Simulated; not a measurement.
Start from this file.

```xyz
4
Lattice="4.1704 0.0000 0.0000 -2.0852 3.6117 0.0000 0.0000 0.0000 6.8440" Properties=species:S:1:pos:R:3 pbc="T T T"
In    2.0852    1.2039    3.4236
In    0.0000    2.4078    0.0016
P     2.0852    1.2039    5.9869
P     0.0000    2.4078    2.5649
```

> Summarise the structure in words.

Chemical formula InP. It is primitive hexagonal, space group P6_3mc (No. 186). Type of structure: wurtzite. Content of the cell: 2 In, 2 P (Z = 2). The polyhedra are InP4 tetrahedra; they share corners. Each In atom has four P in a tetrahedral arrangement at 2.56 Å around it. P is coordinated by four In in a tetrahedral arrangement at 2.56 Å. The bonds build a three-dimensional framework.

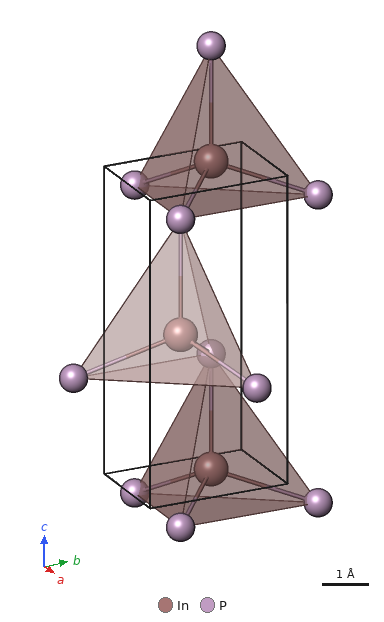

This polyhedral model is shown slightly off an axis. The conventional unit cell is outlined; an atom on or near a face, edge or corner is repeated at each equivalent position. A few atoms beyond the faces are included. Colours: indium brown, phosphorus pink.

The structure was taken from a structure listed in the Materials Project. Earlier steps of the study may have refined or changed the cell and positions. The program was used for an electronic-structure calculation on it.

A run of the r2SCAN single point behind this (4 atoms in its input) took 3.6 min on one thread of AMD EPYC 7571, with a peak memory of 0.69 GiB. The command was `dft run input.yaml --threads 1 --pin off --max-ram 2560MiB --backend cpu --events-out ev --progress --plain --runs-dir out`. The host was shared, and the program was a development build.
